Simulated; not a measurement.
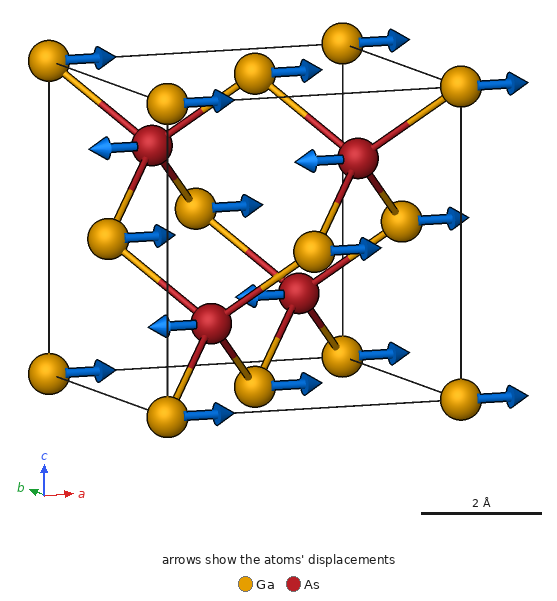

The lowest optical mode of solid GaAs relaxed at 25 GPa, space group F-43m (No. 216), at the zone centre. The blue arrows are the displacements of the atoms (eigenvector over the root of the mass), of arbitrary overall length and sign. A ball-and-stick model of the conventional cell (4 times the calculation's cell), seen slightly off an axis. Lengths and directions refer to the drawn axes.

The calculation used DFT PBE, scalar-relativistic, plane waves, PAW. (plane-wave cutoff 420 eV; k-point mesh 12 × 12 × 12; occupations fixed; target pressure 25 GPa; no spin polarisation)

Frequencies are those without the non-analytic (LO–TO) term.

Is the structure stable against all modes at this point?

Yes: this softest mode has a real frequency, and so have all others here. That speaks for this wave vector alone: the rest of the zone isn't judged here. This is the T₂ mode (triply degenerate; one member of the set is drawn) at 334 cm⁻¹, the only optical level, infrared- and Raman-active by symmetry. The Ga sublattice moves against the As sublattice, along a; the kinetic energy is shared as Ga 52 %, As 48 %. Its infrared intensity is 6.1 (D/Å)²/amu for the set. The value is the transverse one; the longitudinal partner lies at 349 cm⁻¹.

The PBE phonon run behind this took 87 s of wall time on one thread of Intel Xeon 6975P-C (Granite Rapids), with a peak memory of 1.2 GiB. The command was `dft run input.yaml --threads 1 --pin off --max-ram 3072MiB --backend cpu --events-out ev --progress --plain --runs-dir out`. The host was shared with other jobs. The program was a development build.
